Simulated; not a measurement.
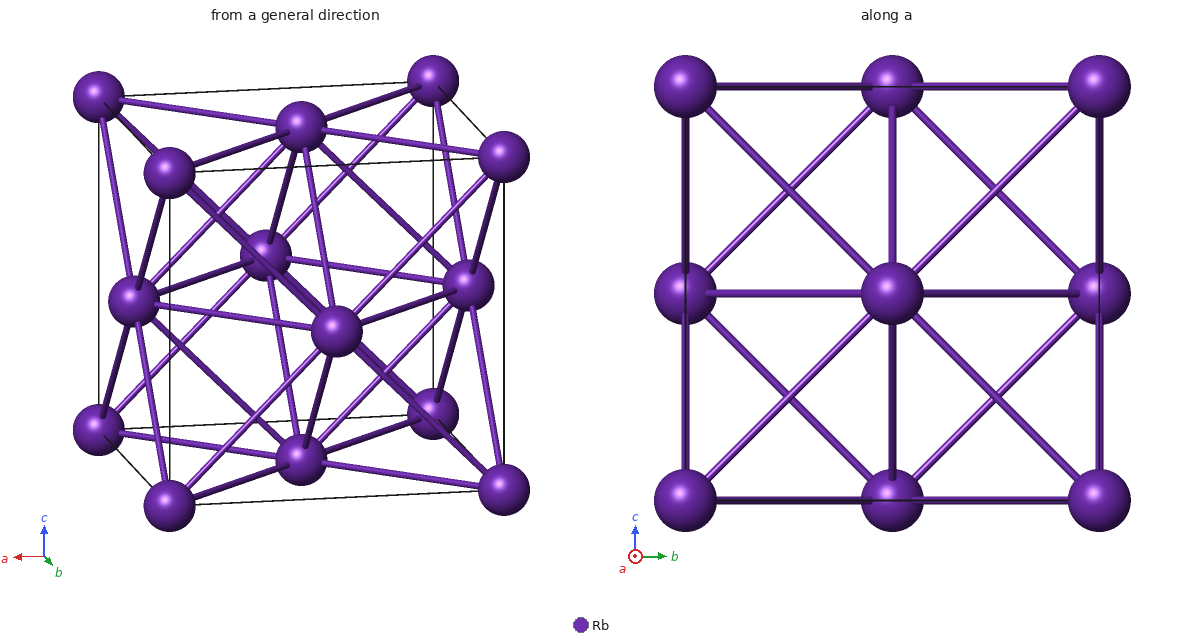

Crystal structure, ball-and-stick style, seen from a general direction and along the a axis. The conventional unit cell is drawn as a box.

Connected in the drawing: Rb–Rb up to 5.32 Å (cut-off distances).

**How many atoms belong to the cell?**

4 (rubidium), counting shared atoms by their share.

**Which Bravais lattice does it have?**

Face-centred cubic.

**Which textbook structure type do you recognise?**

Face-centred cubic (Cu type).

**What extended units do the bonds make?**

The bonds build a three-dimensional framework.

The structure comes from a structure listed in the Materials Project. The cell was then strained or its atoms displaced on purpose. It was the input of a calculation with the program.

Run time: the PBE+D3(BJ) single point behind this took 3 s of wall time on one thread of Arm Neoverse V2. The host was shared with other jobs. The program was a development build.
